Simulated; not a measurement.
# AlNi: 7 runs along one coordinate

System: AlNi (Cmmm, 2 atoms in the cell).
Method: Kohn-Sham DFT of a periodic cell, PBEsol, all-electron LAPW, scalar-relativistic, spin-polarised.

The 7 runs differ only in the geometry, by an even scaling of the cell at fixed fractional positions. The structure derives from a Materials Project entry.

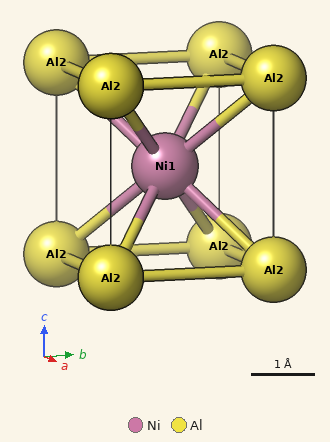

Figure 1. The structure of run 4 (ball-and-stick view of the cell of the calculation, seen slightly off an axis; atoms are numbered from 1 in the order of the input). An atom can appear more than once, as a periodic image.

### Input of run 4
```yaml
crystal:
  lattice:
    - [1.938694, -1.95319015, 0.0]
    - [1.938694, 1.95319015, 0.0]
    - [0.0, 0.0, 3.0994300413]
  atoms:
    - { symbol: Ni, position: [0.5, 0.5, 0.5], spin: 1.0 }
    - { symbol: Al, position: [0.0, 0.0, 0.0] }
kpoints:
  mp_grid: { grid: [10, 10, 9] }
scf:
  occupations: { method: fermi_dirac, width: 0.05 }
hamiltonian:
  xc: pbesol
  pseudopotentials: { kind: all_electron, lapw: { basis_error: 0.0005 } }
magnetization:
  spin_polarized: true
output:
  forces: true
  stress: true
  eigenvalues: true
```

Command:
```bash
dft run input.yaml --threads 2 --pin off --max-ram 6144MiB --backend cpu --events-out ev --progress --plain --runs-dir out
```

Run 6 differs from it as follows:
```diff
-    - [1.938694, -1.95319015, 0.0]
-    - [1.938694, 1.95319015, 0.0]
-    - [0.0, 0.0, 3.0994300413]
+    - [1.9642060572, -1.9788929679, 0.0]
+    - [1.9642060572, 1.9788929679, 0.0]
+    - [0.0, 0.0, 3.1402166928]
```

### Results, with one run withheld

```csv
run,volume per atom (Å³),"free energy per atom, from the lowest run given (meV)",pressure (GPa)
1,11.032,27.37,12.69
2,11.267,12.16,8.16
3,11.502,3.25,4.08
4,11.736,0.00,0.42
5,11.971,1.83,−2.87
6,12.206,?,?
7,12.441,18.78,−8.49
```

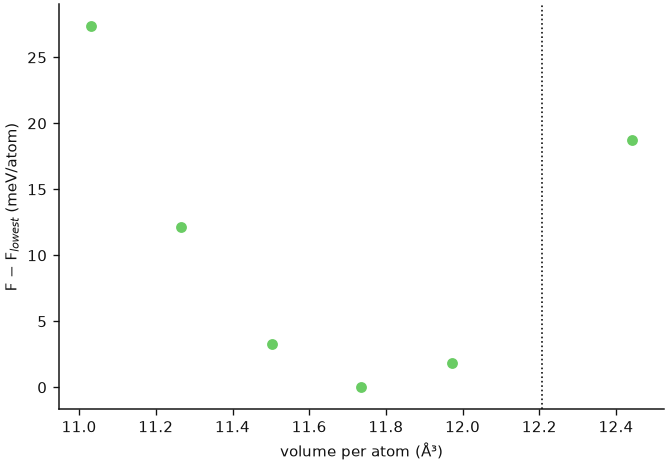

Figure 2. Free energy per atom of the runs given; the dotted line marks run 6.

What should run 6 give?

A cubic polynomial in V^(−2/3) (the Birch–Murnaghan form), fitted to the 6 runs given, misses them by under 0.01 meV per atom. With x = V^(−2/3) − 0.19467 Å⁻², it reads F = 0.66197 + 1030.3 x + 3.8029e+05 x² + 2.7985e+05 x³ (meV per atom). At run 6 it gives 8.24 meV per atom, and the run itself gives 8.25. The slope of the fit gives a pressure −dF/dV of −5.83 GPa there, and the run prints −5.83 GPa. The fit has its minimum at 11.765 Å³ per atom, where V d²F/dV² gives 172 GPa. Cell shape and fractional positions are held, so this is the stiffness under even scaling; the relaxed bulk modulus wasn't computed.

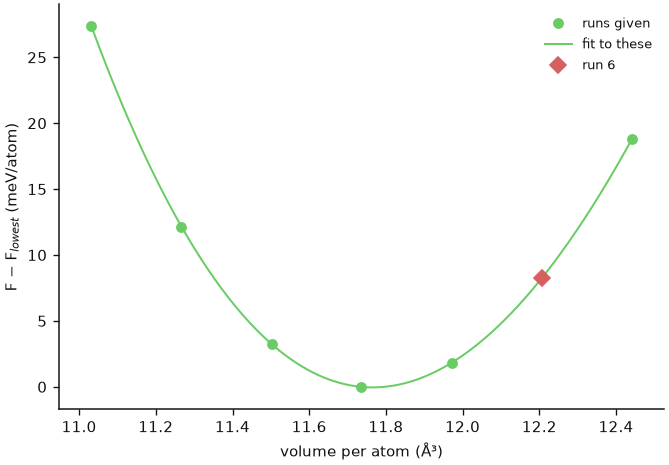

Figure 3. The fit and the withheld run.

### Output, shortened to warnings, some set-up lines, iterations and results (run 6)
```
WARN: the starting moments were not kept: the SCF closed with an absolute magnetisation of 1.5e-6 μB, where they sum to 1 μB in size (1 site). That is at most 0.1 of that sum. Measured as dr2_m measures the in/out step, that magnetisation stands 2.6e-13 eV from none, at or under the dr2_threshold of 1.0e-7 eV: it is no larger than a step whose dr2_m would equal this threshold. The system may hold …
Basis set: ecut = 272.07614062376683 eV, 261 PW (Γ), exchange–correlation at level 2
Symmetry: 8 space group operations
k-points: 155 of 900
Initial density: superposition of atomic densities (chi_scale 0.1, normalization cell)
[...]
SCF iter   1: F=—  HF=-47944.190896 eV  |F-HF|=—  |Δ(HF+E_count)|=         —  Δρ=3.83e-2 (↑2.06e-2 ↓3.83e-2)  dr2=4.43e-1  dr2_m=1.51e-1  M=0.114 μB ∫|m|=0.165 μB  β_m=0.30  …
SCF iter   2: F=—  HF=-47944.139721 eV  |F-HF|=—  |Δ(HF+E_count)|=   5.12e-2  Δρ=2.59e-2 (↑1.60e-2 ↓2.59e-2)  dr2=1.82e-1  dr2_m=7.84e-2  M=0.099 μB ∫|m|=0.143 μB  β_m=0.57  …
SCF iter   3: F=—  HF=-47944.488787 eV  |F-HF|=—  |Δ(HF+E_count)|=   3.49e-1  Δρ=1.85e-2 (↑1.02e-2 ↓1.85e-2)  dr2=2.89e-1  dr2_m=7.55e-3  M=0.021 μB ∫|m|=0.048 μB  β_m=0.44  …
SCF iter   4: F=—  HF=-47943.987773 eV  |F-HF|=—  |Δ(HF+E_count)|=   5.01e-1  Δρ=1.45e-3 (↑1.45e-3 ↓1.24e-3)  dr2=7.47e-4  dr2_m=1.85e-5  M=0.017 μB ∫|m|=0.032 μB  β_m=0.65  …
SCF iter   5: F=—  HF=-47943.990262 eV  |F-HF|=—  |Δ(HF+E_count)|=         —  Δρ=3.27e-4 (↑3.27e-4 ↓2.77e-4)  dr2=4.97e-5  dr2_m=3.65e-6  M=0.007 μB ∫|m|=0.014 μB  β_m=0.75  …
SCF iter   6: F=—  HF=-47943.990419 eV  |F-HF|=—  |Δ(HF+E_count)|=   1.57e-4  Δρ=8.83e-5 (↑8.83e-5 ↓5.24e-5)  dr2=4.98e-6  dr2_m=4.62e-7  M=0.002 μB ∫|m|=0.004 μB  β_m=0.80  …
SCF iter   7: F=—  HF=-47943.990431 eV  |F-HF|=—  |Δ(HF+E_count)|=   1.16e-5  Δρ=4.48e-5 (↑2.31e-5 ↓4.48e-5)  dr2=1.35e-6  dr2_m=8.95e-8  M=0.001 μB ∫|m|=0.002 μB  β_m=0.86  …
SCF iter   8: F=—  HF=-47943.990431 eV  |F-HF|=—  |Δ(HF+E_count)|=   7.41e-9  Δρ=6.33e-6 (↑3.83e-6 ↓6.33e-6)  dr2=1.82e-8  dr2_m=2.72e-9  M=0.000 μB ∫|m|=0.000 μB  β_m=0.84  …
SCF iter   9: F=—  HF=-47943.990431 eV  |F-HF|=—  |Δ(HF+E_count)|=  9.90e-10  Δρ=8.43e-7 (↑8.43e-7 ↓8.08e-7)  dr2=1.52e-10  dr2_m=1.31e-10  M=0.000 μB ∫|m|=0.000 μB  β_m=0.90 …
SCF iter  10: F=—  HF=-47943.990431 eV  |F-HF|=—  |Δ(HF+E_count)|=  2.18e-10  Δρ=2.06e-7 (↑2.06e-7 ↓1.64e-7)  dr2=6.45e-12  dr2_m=6.87e-12  M=0.000 μB ∫|m|=0.000 μB  β_m=0.94 …
SCF iter  11: F=-47943.990431 eV  HF=-47943.990431 eV  |F-HF|=1.46e-11  |Δ(HF+E_count)|=  6.55e-11  Δρ=4.83e-8 (↑4.56e-8 ↓4.83e-8)  dr2=1.65e-12  dr2_m=2.43e-13  M=0.000 μB …
SCF 1 converged in 11 iterations: F = -47943.990431 eV  dr2 = 1.65e-12
WARN: the starting moments were not kept: the SCF closed with an absolute magnetisation of 1.5e-6 μB, where they sum to 1 μB in size (1 site). That is at most 0.1 of that sum. Measured as dr2_m measures the in/out step, that magnetisation stands 2.6e-13 eV from none, at or under the dr2_threshold …
SCF converged after 11 iterations
Magnetization: 0.0000 μB (14.5000 up, 14.5000 down)
Absolute magnetization: 0.0000 μB (∫|ρ↑−ρ↓|)
Spin contamination: 0.0000 ħ² per cell (⟨S²⟩ above its minimum at these occupations)
Per-site moments (μB) at R_I (Å): [(1.0929040925589106e-6, 1.3582114733242492), (1.4703271933314e-7, 1.1564148341269649)]
Free energy (F): -47943.990431 eV
Harris-Foulkes:  -47943.990431 eV  (|F-HF|=1.46e-11)
Internal energy: -47943.982754 eV  (E = F + TS)
E sigma→0 (E₀):  -47943.986593 eV
Entropy (-TS):   -0.007677 eV (-3.838 meV/atom)
Fermi energy:    14.819958 eV
--- Per-component energies (eV) ---
  E_band       = -787.343252
  E_kinetic    = 48610.638532
  E_xc         = -2190.848955
  E_electrostatic = -94363.772331  (all electrons and nuclei)
  E_smearing   = -0.007677  (= −TS)
  E_closure    = 0.000000  (closes the sum)
  E_atoms      = -47930.834287  (free atoms, spherical and without spin; not in F)
[...]
```

The program warns: starting moments were lost or changed.

Run times: 7 timed runs behind this (PBEsol single point; inputs of 2 atoms) needed 24 to 27 s of wall time each (median 24 s), on 2 threads of AMD EPYC 7R43 (Zen 3). The hosts were shared, so the times are rough. The program was a development build.
